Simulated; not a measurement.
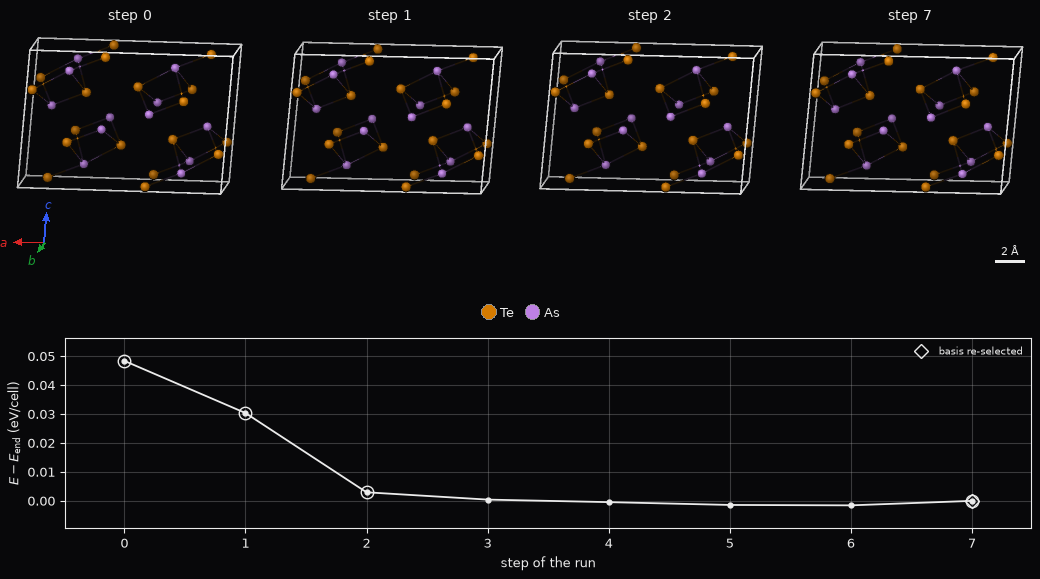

Frames of a relaxation of crystalline Te3As2 (set up in C2/m), marked on the history of the run. Style: ball-and-stick. Shown: the conventional cell (2 times the calculation's cell), from a free direction. Lengths and directions refer to the drawn axes.

The run lets cell and atoms move.

All numbers below come from an electronic-structure code, Kohn-Sham DFT of a periodic cell, PBEsol, built-in PAW.

Input file:
```yaml
crystal:
  lattice:
    - [7.17865, -2.00995, 0.0]
    - [7.17865, 2.00995, 0.0]
    - [-0.8811692412, 0.0, 9.859702925]
  atoms:
    - { symbol: Te, position: [0.6256, 0.6256, 0.9645] }
    - { symbol: Te, position: [0.3744, 0.3744, 0.0355] }
    - { symbol: Te, position: [0.2223, 0.2223, 0.661] }
    - { symbol: Te, position: [0.7777, 0.7777, 0.339] }
    - { symbol: Te, position: [0.9711, 0.9711, 0.7132] }
    - { symbol: Te, position: [0.0289, 0.0289, 0.2868] }
    - { symbol: As, position: [0.3867, 0.3867, 0.5594] }
    - { symbol: As, position: [0.6133, 0.6133, 0.4406] }
    - { symbol: As, position: [0.7974, 0.7974, 0.8592] }
    - { symbol: As, position: [0.2026, 0.2026, 0.1408] }
hamiltonian:
  xc: pbesol
  pseudopotentials: { kind: paw }
kpoints:
  mp_grid: { grid: [7, 7, 3] }
scf:
  occupations: { method: fermi_dirac, width: 0.05 }
output:
  forces: true
  stress: true
  eigenvalues: true
  write_density: true
  write_potential: true
  elf: true
  volumetric_format: npy
relax:
  f_tol: 0.01
  max_steps: 40
  cell: { stress_tol: 0.05 }
```

Run as
```bash
dft run input.yaml --threads 4 --pin off --max-ram 11264MiB --backend cpu --events-out ev --progress --plain --runs-dir out
```

What happens along the run?

Answer. Over 6 accepted moves (7 points after the start) the energy falls by 48.4 meV per cell of the calculation. The largest force component goes from 0.16 to 0.009 eV/Å. The pressure goes from −0.76 to 0.00 GPa. The SCF was repeated once at an unchanged geometry on a basis and grid sized afresh for the cell, which shifted the energy by 1.5 meV per cell of the calculation at most. The largest moves relative to the cell, 0.073 Å, are those of As atoms. By element the largest moves are As 0.073 Å, Te 0.056 Å. Cell: a 14.357 → 14.144 Å (−1.5 %), b 4.020 → 4.025 Å (+0.1 %), c 9.899 → 9.729 Å (−1.7 %), β 95.1° → 96.1°. Volume −3.2 %. Among the contacts that change: As–Te 2.992 → 2.924 Å, As–Te 2.647 → 2.672 Å, As–Te 2.738 → 2.761 Å, As–Te 2.762 → 2.783 Å. The space group stays C2/m (No. 12). Cost: 79 s on 4 threads of Intel(R) Xeon(R) 6975P-C (Granite Rapids), on a shared host, peak memory 1.5 GiB. Energy changes below include the shifts from bases selected anew. From step 0 to 1: Te atoms move most (0.09 Å), volume −5.2 %, energy −18.0 meV per cell of the calculation. From step 1 to 2: Te atoms move most (0.04 Å), volume +2.5 %, energy −27.4 meV per cell of the calculation. From step 2 to 7: As atoms move most (0.03 Å), volume −0.5 %, energy −3.0 meV per cell of the calculation.

| step | E − E(0), meV/atom | largest force component, eV/Å | pressure, GPa | volume, Å³/atom | note |
| --- | --- | --- | --- | --- | --- |
| 0 | 0.00 | 0.1574 | -0.76 | 28.453 |  |
| 1 | -1.80 | 0.1284 | 1.21 | 26.985 |  |
| 2 | -4.54 | 0.0591 | 0.08 | 27.672 |  |
| 3 | -4.80 | 0.0449 | 0.03 | 27.592 |  |
| 4 | -4.88 | 0.0237 | -0.09 | 27.628 |  |
| 5 | -4.98 | 0.0149 | 0.01 | 27.544 |  |
| 6 | -5.00 | 0.0089 | 0.00 | 27.541 |  |
| 7 | -4.84 | 0.0090 | 0.00 | 27.541 | same geometry, new basis |
